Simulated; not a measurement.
The calculation's input:

```
crystal:
  lattice:
    - [3.021516, 0.0, 0.0]
    - [0.0, 2.9916, 0.0]
    - [0.0, 0.0, 2.9916]
  atoms:
    - { symbol: Al, position: [0.0, 0.0, 0.0] }
    - { symbol: Ru, position: [0.5, 0.5, 0.5] }
basis:
  ecutwfc: 420
kpoints:
  mp_grid: { grid: [16, 16, 16] }
hamiltonian:
  xc: pbesol
scf:
  occupations: { method: gaussian, width: 0.15 }
output:
  forces: true
  stress: true
  eigenvalues: true
  write_density: true
  write_potential: true
  elf: true
  volumetric_format: npy
```

Command:

```sh
dft run input.yaml --threads 1 --pin off --max-ram 2560MiB --backend cpu --events-out ev --progress --plain --runs-dir out
```

Below, planes, directions and counts refer to the conventional cell (a = 2.99 Å, b = 2.99 Å, c = 3.02 Å, α = 90.00°, β = 90.00°, γ = 90.00°).

Space group P4/mmm; changed on purpose from its base cell (strain +0.0100 x Voigt [1, 0, 0, 0, 0, 0], atoms carried along); computed pressure about −5 GPa in this cell; computed without spin polarisation.

Method: DFT PBEsol, scalar-relativistic, plane waves, PAW.

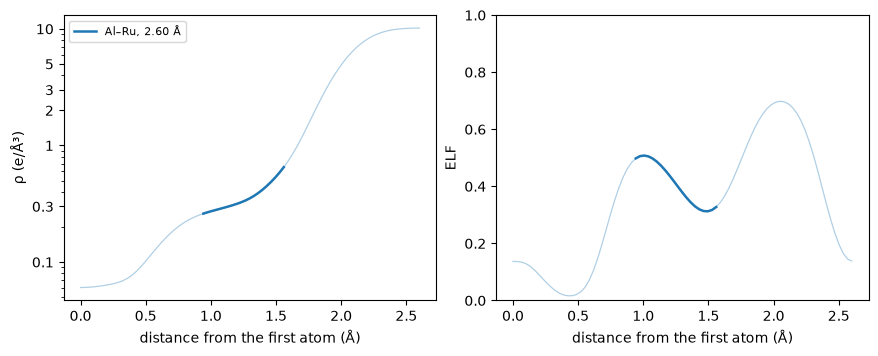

AlRu. Valence charge density (pseudo) and electron localisation function along straight lines between neighbouring atoms. Thin, pale parts lie inside the atomic spheres.

The density is the valence pseudo-density of a PAW calculation; it isn't the true density close to the nuclei.

What can be read from the curves?

Answer. Al–Ru (2.60 Å): ρ at the midpoint is about 0.35 e/Å³; the ELF is about 0.40 at the midpoint.

Cost: the PBEsol single point behind this (2 atoms in its input) took 24 s of wall time on one thread of Intel Xeon at 2.5 GHz (Skylake/Cascade Lake), with a peak memory of 0.44 GiB. The host was shared, and the program was a development build.
